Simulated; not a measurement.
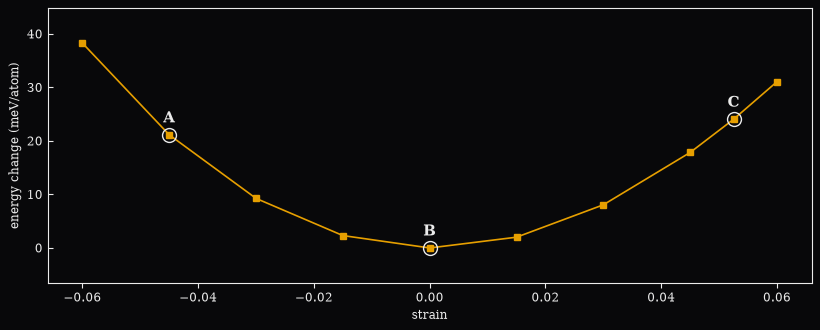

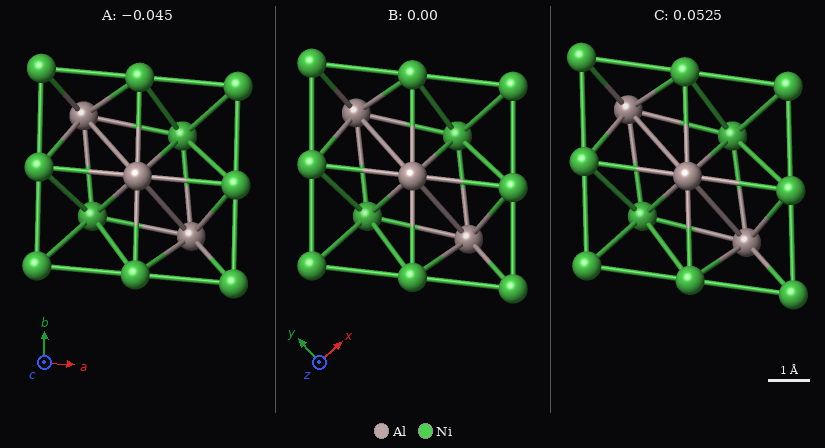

Solid Al$_{3}$Ni$_{5}$ (Cmmm): the cell is strained along y alone, with the atoms kept at their fractional coordinates. x, y and z are the Cartesian axes of the input. The lettered frames are marked on the plot. A ball-and-stick model of the cell of the calculation, seen along the c axis.

All numbers below come from DFT PBEsol, scalar-relativistic, plane waves, PAW. Set-up: plane-wave cutoff 420 eV; k-point mesh 8 × 8 × 10; occupations gaussian; smearing width 0.15 eV; no spin polarisation. Energies (free energies at the smearing named) are counted from the relaxed crystal.

### Describe the profile.

The lowest computed point lies at the strain 0.00 (0.0 meV/atom). The end points stand at 38.3 meV/atom (−0.06) and 31.1 meV/atom (0.06). The curvature at zero strain, (1/V) d²E/dε², is about 270 GPa; it is C₂₂ with clamped ions. The distortion keeps the space group Cmmm. At the strain −0.06 the cell of the drawing goes a 4.947 → 4.784 Å, b 4.947 → 4.784 Å, γ 96.5° → 93.0°.

Limits of the set-up: an element that often carries a moment was run without spin polarisation.

Time and hardware: 10 of the runs behind this (PBEsol single point; inputs of 8 atoms) took 39 to 56 s of wall time each (median 44 s), on 2 threads of Intel Xeon at 2.5 GHz (Skylake/Cascade Lake). Launch command: `dft run input.yaml --threads 2 --pin off --max-ram 5120MiB --backend cpu --events-out ev --progress --plain --runs-dir out`. The hosts were shared with other jobs. The program was a development build.
